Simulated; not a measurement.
Consider CeZn.

```xyz
4
Lattice="3.7250 0.0000 0.0000 0.0000 7.4500 0.0000 0.0000 0.0000 3.7250" Properties=species:S:1:pos:R:3 pbc="T T T"
Zn    1.8625    1.8625    1.8625
Zn    1.8625    5.5875    1.8625
Ce    0.0000    0.0000    0.0000
Ce    0.0000    3.7250    0.0000
```

Space group Pm-3m (the run itself found P4/mmm); the SCF solution may not be the lowest one; Hubbard U of 5.8 eV on Ce f only; site moments Ce: +1.0 μB and −1.0 μB in one cell of 4 atoms (antiferromagnetic in this solution, which needn't be the ground state, with some nearest magnetic neighbours parallel and some opposed); spin-polarised.

The calculation used DFT, PAW plane waves, PBE+U.

Question: What can the converged electron localisation function tell about the bonding?

Answer: Ce–Zn (3.23 Å): the ELF is about 0.15 at the midpoint (no shared electron pair shows on this line).

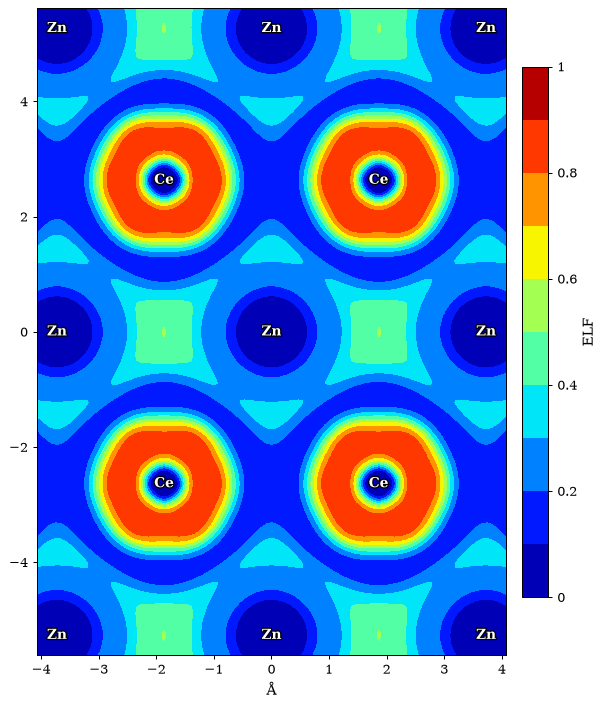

Computed electron localisation function on the (101) plane of the calculation cell. 

Core electrons are frozen (PAW), and the valence fields are smoothed inside the atomic spheres.

Cost: the run behind this (4 atoms in its input) took 25 s of wall time on one thread (processor not recorded). The program was a development build.
